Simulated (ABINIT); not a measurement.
# Run report: AgI, positron calculation (part 2 of 2)

The same run, continued: AgI (P6₃mc, 4 atoms in the cell); Kohn-Sham DFT of a periodic cell, LDA, JTH PAW LDA v2.0, no spin polarisation (ABINIT 10.8.3); cutoff 326.54 eV, 5×5×3 k-mesh, fermi-dirac of 0.05 eV. The structure derives from an entry of the Crystallography Open Database.

Geometry of the input (Å; fractional positions):
```
4.5900  0.0000  0.0000
-2.2950  3.9751  0.0000
0.0000  0.0000  7.5200
I  0.3333  0.6667  0.5000
I  0.6667  0.3333  0.0000
Ag 0.3333  0.6667  0.1300
Ag 0.6667  0.3333  0.6300
```

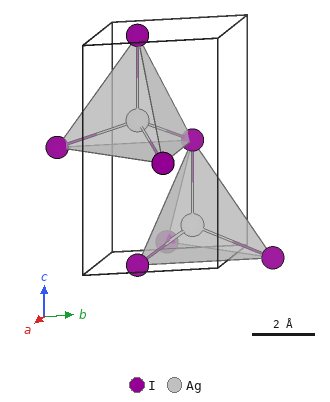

Fig. 1: The input geometry (polyhedral view of the cell of the calculation, seen slightly off an axis; polyhedra are completed across the faces of the cell).

What the program printed, continued
```
 cartesian forces (hartree/bohr) at end:
    1     -0.00000000000000    -0.00000000000000     0.00154500439311
    2     -0.00000000000000    -0.00000000000000     0.00154500439311
    3     -0.00000000000000    -0.00000000000000    -0.00154500439311
    4      0.00000000000000     0.00000000000000    -0.00154500439311
 frms,max,avg= 8.9200870E-04 1.5450044E-03   0.000E+00  0.000E+00  9.265E-06 h/b

 cartesian forces (eV/Angstrom) at end:
    1     -0.00000000000000    -0.00000000000000     0.07944732020760
    2     -0.00000000000000    -0.00000000000000     0.07944732020760
    3     -0.00000000000000    -0.00000000000000    -0.07944732020760
    4      0.00000000000000     0.00000000000000    -0.07944732020760
 frms,max,avg= 4.5868932E-02 7.9447320E-02   0.000E+00  0.000E+00  4.764E-04 e/A
 length scales=  1.000000000000  1.000000000000  1.000000000000 bohr
              =  0.529177210544  0.529177210544  0.529177210544 angstroms
 Fermi (or HOMO) energy (hartree) =  -0.08506   Average Vxc (hartree)=  -0.32753
 Eigenvalues (hartree) for nkpt=  10  k points:
 kpt#   1, nband= 22, wtk=  0.01333, kpt=  0.0000  0.0000  0.0000 (reduced coord)
  -0.58037   -0.56955   -0.26252   -0.26176   -0.25958   -0.25958   -0.25372   -0.25372
  -0.22110   -0.22110   -0.21751   -0.21751   -0.21457   -0.13378   -0.13378   -0.10753
  -0.10603   -0.10603   -0.06585   -0.01477    0.10312    0.10315
      occupation numbers for kpt#   1
   2.00000    2.00000    2.00000    2.00000    2.00000    2.00000    2.00000    2.00000
   2.00000    2.00000    2.00000    2.00000    2.00000    2.00000    2.00000    1.99999
   1.99998    1.99998    0.00006    0.00000    0.00000    0.00000
 prteigrs : prtvol=0 or 1, do not print more k-points.

--- !EnergyTerms
iteration_state     : {dtset: 1, }
comment             : Components of total free energy in Hartree
kinetic             :  2.73117685840659E+01
hartree             :  2.82976971204827E+01
xc                  : -3.26815048336104E+01
Ewald energy        : -7.34350827513521E+01
psp_core            :  9.46915864528845E+00
local_psp           : -6.72319130063495E+01
PAW spherical_terms :  8.00286092153061E+00
internal            : -1.00267015319944E+02
'-kT*entropy'       : -3.42336448244589E-08
total_energy        : -1.00267015354178E+02
total_energy_eV     : -2.72840448253424E+03
...

--- !EnergyTermsDC
iteration_state     : {dtset: 1, }
comment             : '"Double-counting" decomposition of free energy'
band_energy         : -9.07082243132648E+00
Ewald energy        : -7.34350827513521E+01
psp_core            :  9.46915864528845E+00
xc_dc               : -4.56058451900253E+01
PAW spherical_terms :  1.83755702806116E+01
internal            : -1.00267021446804E+02
'-kT*entropy'       : -3.42336448244589E-08
total_energy_dc     : -1.00267021481038E+02
total_energy_dc_eV  : -2.72840464925459E+03
...

--- !EnergyTermsWithPAWCore
iteration_state     : {dtset: 1, }
comment             : 'Components of total free energy, including PAW core contributions'
Total energy        : -2.48439352975295E+04
Total energy DC     : -2.48439353036563E+04
Total energy (eV)   : -6.76037919251235E+05
Total energy DC (eV): -6.76037919417956E+05
...

 Cartesian components of stress tensor (hartree/bohr^3)
  sigma(1 1)=  8.12131706E-05  sigma(3 2)=  0.00000000E+00
  sigma(2 2)=  8.12131704E-05  sigma(3 1)=  0.00000000E+00
  sigma(3 3)=  6.77079045E-05  sigma(2 1)=  0.00000000E+00

-Cartesian components of stress tensor (GPa)         [Pressure= -2.2569E+00 GPa]
- sigma(1 1)=  2.38937397E+00  sigma(3 2)=  0.00000000E+00
- sigma(2 2)=  2.38937397E+00  sigma(3 1)=  0.00000000E+00
- sigma(3 3)=  1.99203532E+00  sigma(2 1)=  0.00000000E+00

================================================================================
== DATASET  2 ==================================================================

--- !DatasetInfo
iteration_state: {dtset: 2, }
dimensions: {natom: 4, nkpt: 1, mband: 1, nsppol: 1, nspinor: 1, nspden: 1, mpw: 906, }
cutoff_energies: {ecut:  12.0, pawecutdg:  24.0, }
electrons: {nelect:   1.00000000E+00, charge:   0.00000000E+00, occopt:   2.00000000E+00, tsmear:   1.00000000E-02, }
meta: {optdriver: 0, ionmov: 0, optcell: 0, iscf: 17, paral_kgb: 0, }
...

 mkfilename : getden/=0, take file _DEN from output of DATASET   1.

 Exchange-correlation functional for the present dataset will be:
  LDA: Perdew-Wang 92 LSD fit to Ceperley-Alder data - ixc=7
  J.P.Perdew and Y.Wang, PRB 45, 13244 (1992)

 Real(R)+Recip(G) space primitive vectors, cartesian coordinates (Bohr,Bohr^-1):
 R(1)=  8.6738429  0.0000000  0.0000000  G(1)=  0.1152892  0.0665622  0.0000000
 R(2)= -4.3369215  7.5117683  0.0000000  G(2)=  0.0000000  0.1331244  0.0000000
 R(3)=  0.0000000  0.0000000 14.2107405  G(3)=  0.0000000  0.0000000  0.0703693
 Unit cell volume ucvol=  9.2591356E+02 bohr^3
 Angles (23,13,12)=  9.00000000E+01  9.00000000E+01  1.20000000E+02 degrees

 Coarse grid specifications (used for wave-functions):

 getcut: wavevector=  0.0000  0.0000  0.0000  ngfft=  30  30  48
         ecut(hartree)=     12.000   => boxcut(ratio)=   2.16605

 Fine grid specifications (used for densities):

 getcut: wavevector=  0.0000  0.0000  0.0000  ngfft=  40  40  64
         ecut(hartree)=     24.000   => boxcut(ratio)=   2.04217

--- Pseudopotential description ------------------------------------------------
- pspini: atom type   1  psp file is ./I.LDA_PW-JTH.xml
 Pseudopotential format is: paw10
 basis_size (lnmax)=  4 (lmn_size=  8), orbitals=   0   0   1   1
 Spheres core radius: rc_sph= 2.30022271
 Shapefunction is SIN type: shapef(r)=[sin(pi*r/rshp)/(pi*r/rshp)]**2
 Radius for shape functions =  2.10879093
 Compensation charge density is not taken into account in XC energy/potential

- pspini: atom type   2  psp file is ./Ag.LDA_PW-JTH.xml
 Pseudopotential format is: paw10
 basis_size (lnmax)=  6 (lmn_size= 18), orbitals=   0   0   1   1   2   2
 Spheres core radius: rc_sph= 2.51516130
 Shapefunction is BESSEL type: shapef(r,l)=aa(1,l)*jl(q(1,l)*r)+aa(2,l)*jl(q(2,l)*r)
 Radius for shape functions =  2.20290272
 Compensation charge density is not taken into account in XC energy/potential

--------------------------------------------------------------------------------

================================================================================

--- !BeginCycle
iteration_state: {dtset: 2, }
solver: {iscf: 17, nstep: 80, nline: 4, wfoptalg: 10, }
tolerances: {toldfe: 1.00E-09, }
...

     iter   Etot(hartree)      deltaE(h)  residm     nres2
 ETOT  1  -100.46350912737    -1.005E+02 1.624E-01 7.446E-02
 ETOT  2  -100.49143631154    -2.793E-02 8.528E-04 2.697E-02
 ETOT  3  -100.49163208985    -1.958E-04 3.406E-04 7.182E-03
 ETOT  4  -100.49170407445    -7.198E-05 1.456E-04 6.500E-05
 ETOT  5  -100.49173298486    -2.891E-05 5.963E-05 4.316E-06
 ETOT  6  -100.49174698652    -1.400E-05 3.598E-05 1.470E-06
 ETOT  7  -100.49175388279    -6.896E-06 1.552E-05 2.102E-07
 ETOT  8  -100.49175742297    -3.540E-06 1.019E-05 1.620E-08
 ETOT  9  -100.49175927938    -1.856E-06 4.407E-06 1.301E-08
 ETOT 10  -100.49176026876    -9.894E-07 2.976E-06 5.664E-08
 ETOT 11  -100.49176079899    -5.302E-07 1.278E-06 4.625E-08
 ETOT 12  -100.49176108476    -2.858E-07 8.734E-07 5.518E-08
 ETOT 13  -100.49176123889    -1.541E-07 3.725E-07 4.917E-08
 ETOT 14  -100.49176132220    -8.330E-08 2.561E-07 1.813E-08
 ETOT 15  -100.49176136721    -4.501E-08 1.088E-07 1.109E-08
 ETOT 16  -100.49176139155    -2.434E-08 7.500E-08 1.679E-09
 ETOT 17  -100.49176140471    -1.316E-08 3.179E-08 2.223E-10
 ETOT 18  -100.49176141183    -7.117E-09 2.195E-08 1.411E-10
 ETOT 19  -100.49176141567    -3.848E-09 9.295E-09 2.549E-11
 ETOT 20  -100.49176141776    -2.081E-09 6.420E-09 1.698E-11
 ETOT 21  -100.49176141888    -1.125E-09 2.718E-09 1.702E-11
 ETOT 22  -100.49176141949    -6.087E-10 1.878E-09 1.180E-11
 ETOT 23  -100.49176141982    -3.292E-10 7.950E-10 9.871E-13

 At SCF step   23, etot is converged :
  for the second time, diff in etot=  3.292E-10 < toldfe=  1.000E-09

--- !ResultsGS
iteration_state: {dtset: 2, }
comment   : Summary of ground state results
lattice_vectors:
- [  8.6738429,   0.0000000,   0.0000000, ]
- [ -4.3369215,   7.5117683,   0.0000000, ]
- [  0.0000000,   0.0000000,  14.2107405, ]
lattice_lengths: [   8.67384,    8.67384,   14.21074, ]
lattice_angles: [ 90.000,  90.000, 120.000, ] # degrees, (23, 13, 12)
lattice_volume:   9.2591356E+02
convergence: {deltae: -3.292E-10, res2:  9.871E-13, residm:  7.950E-10, diffor:  0.000E+00, }
etotal    :  -1.00491761E+02
entropy   :   0.00000000E+00
fermie    :  -2.24739939E-01
cartesian_stress_tensor: null
pressure_GPa: null
xred      :
- [  3.3333E-01,   6.6667E-01,   5.0000E-01,  I]
- [  6.6667E-01,   3.3333E-01,   0.0000E+00,  I]
- [  3.3333E-01,   6.6667E-01,   1.3000E-01, Ag]
- [  6.6667E-01,   3.3333E-01,   6.3000E-01, Ag]
cartesian_forces: null
force_length_stats: {min: null, max: null, mean: null, }
...

 Integrated electronic density in atomic spheres:
 ------------------------------------------------
 Atom  Sphere_radius  Integrated_density
    1        2.30022          0.00815129
    2        2.30022          0.00815129
    3        2.51516          0.01117688
    4        2.51516          0.01117688

--------------------------------------------------------------------------------
 Results for electron-positron annihilation:

 # Zero-positron density limit of Arponen and Pajanne fitted by Sterne & Kaiser
   Ref.: P.A. Sterne and J.H. Kaiser, Phys. Rev. B 43, 13892 (1991)
 # Enhancement factor of Sterne & Kaiser
   Ref.: P.A. Sterne and J.H. Kaiser, Phys. Rev. B 43, 13892 (1991)

 Positron lifetime                         (ps)   =  2.83863694E+02
 Positron lifetime with IPM for core elec. (ps)   =  2.86496105E+02
 Annihilation rate                         (ns-1) =  3.52281754E+00
 Annihilation rate with IPM for core elec. (ns-1) =  3.49044885E+00

 Annihilation rate core/valence decomposition:
   Core    contribution to ann.rate          (ns-1) =  2.00118866E-01
   Valence contribution to ann.rate          (ns-1) =  3.32269867E+00
   Core    contribution to ann.rate with IPM (ns-1) =  1.49858213E-01
   Valence contribution to ann.rate with IPM (ns-1) =  3.34059064E+00

 Annihilation rate PAW decomposition:
   Plane-wave contribution to ann.rate          (ns-1) =  3.47760292E+00
   Plane-wave valence contribution to ann.rate  (ns-1) =  3.33706212E+00
   On-site core contribution to ann.rate        (ns-1) =  5.95780720E-02
   On-site valence contribution to ann.rate     (ns-1) = -1.43634514E-02
   Plane-wave contribution to ann.rate with IPM (ns-1) =  3.43033522E+00
   Plane-wave core contrb. to ann.rate with IPM (ns-1) =  7.12197687E-02

      (*) IPM=Independent particle Model

================================================================================

 ----iterations are completed or convergence reached----

 Mean square residual over all n,k,spin=   79.501E-11; max=  79.501E-11
 reduced coordinates (array xred) for    4 atoms
       0.333333333333      0.666666666667      0.500000000000
       0.666666666667      0.333333333333      0.000000000000
       0.333333333333      0.666666666667      0.130000000000
       0.666666666667      0.333333333333      0.630000000000
 rms dE/dt=  0.0000E+00; max dE/dt=  0.0000E+00; dE/dt below (all hartree)
    1       0.000000000000      0.000000000000      0.000000000000
    2       0.000000000000      0.000000000000      0.000000000000
    3       0.000000000000      0.000000000000      0.000000000000
    4       0.000000000000      0.000000000000      0.000000000000

 cartesian coordinates (angstrom) at end:
    1      0.00000000000000     2.65003773379825     3.75999999745293
    2      2.29499999843450     1.32501886689912     0.00000000000000
    3      0.00000000000000     2.65003773379825     0.97759999933776
    4      2.29499999843450     1.32501886689912     4.73759999679069
 length scales=  1.000000000000  1.000000000000  1.000000000000 bohr
              =  0.529177210544  0.529177210544  0.529177210544 angstroms
 Fermi (or HOMO) energy (hartree) =  -0.22474   Average Vxc (hartree)=  -0.30972
 Eigenvalues (hartree) for nkpt=   1  k points:
 kpt#   1, nband=  1, wtk=  1.00000, kpt=  0.0000  0.0000  0.0000 (reduced coord)
  -0.22474

--- !EnergyTerms
iteration_state     : {dtset: 2, }
comment             : Components of total free energy in Hartree
kinetic             :  8.58101390956745E-02
local_psp           : -5.61469088963992E-01
PAW spherical_terms :  6.61756614898805E-03
positronic          : -4.69041383719334E-01
electronic          : -1.00267021481038E+02
electron_positron_interaction:  2.44302510119402E-01
total_energy        : -1.00491760354637E+02
total_energy_eV     : -2.73452010554860E+03
...

--- !EnergyTermsDC
iteration_state     : {dtset: 2, }
comment             : '"Double-counting" decomposition of free energy'
band_energy         : -2.24739938781661E-01
PAW spherical_terms :  0.00000000000000E+00
electron_positron_dc: -2.44302510119399E-01
positronic          : -4.69042448901069E-01
electronic          : -1.00267021481038E+02
electron_positron_interaction:  2.44302510119402E-01
total_energy_dc     : -1.00491761419819E+02
total_energy_dc_eV  : -2.73452013453367E+03
...

== END DATASET(S) ==============================================================
================================================================================

 -outvars: echo values of variables after computation  --------
            acell      1.0000000000E+00  1.0000000000E+00  1.0000000000E+00 Bohr
           etotal1    -1.0026702148E+02
           etotal2    -1.0049176142E+02
            fcart1    -0.0000000000E+00 -0.0000000000E+00  1.5450043931E-03
                      -0.0000000000E+00 -0.0000000000E+00  1.5450043931E-03
                      -2.4834622904E-28 -1.4338276219E-28 -1.5450043931E-03
                       2.4834622904E-28  1.4338276219E-28 -1.5450043931E-03
            fcart2     9.9999999999E+99  9.9999999999E+99  9.9999999999E+99
                       9.9999999999E+99  9.9999999999E+99  9.9999999999E+99
                       9.9999999999E+99  9.9999999999E+99  9.9999999999E+99
                       9.9999999999E+99  9.9999999999E+99  9.9999999999E+99
            rprim      8.6738429120E+00  0.0000000000E+00  0.0000000000E+00
                      -4.3369214560E+00  7.5117683103E+00  0.0000000000E+00
                       0.0000000000E+00  0.0000000000E+00  1.4210740457E+01
           strten1     8.1213170620E-05  8.1213170421E-05  6.7707904478E-05
                       0.0000000000E+00  0.0000000000E+00  0.0000000000E+00
           strten2     9.9999999999E+99  9.9999999999E+99  9.9999999999E+99
                       9.9999999999E+99  9.9999999999E+99  9.9999999999E+99
           xangst      3.4632634353E-16  2.6500377338E+00  3.7599999975E+00
                       2.2949999984E+00  1.3250188669E+00  0.0000000000E+00
                       3.4632634353E-16  2.6500377338E+00  9.7759999934E-01
                       2.2949999984E+00  1.3250188669E+00  4.7375999968E+00
             xred      3.3333333333E-01  6.6666666667E-01  5.0000000000E-01
                       6.6666666667E-01  3.3333333333E-01  0.0000000000E+00
                       3.3333333333E-01  6.6666666667E-01  1.3000000000E-01
                       6.6666666667E-01  3.3333333333E-01  6.3000000000E-01
 Calculation completed.
```

Key numbers

- outcome: converged
- space group (tolerance 0.01 Å): P6₃mc (186)
- electrons treated: 36
- free energy: −2728.4046 eV
- positron lifetime (one of the program's estimates): 283.9 ps
- Fermi energy: −2.315 eV
- gap on the k-point mesh: 1.09 eV
- pressure: −2.26 GPa
- largest force (length of the vector): 0.079 eV/Å

Points of doubt noted for this run: cutoff too low for stress; PAW basis incomplete for positron.

Hardware used: one thread of Intel Xeon at 2.7 GHz. The host was shared with other jobs.
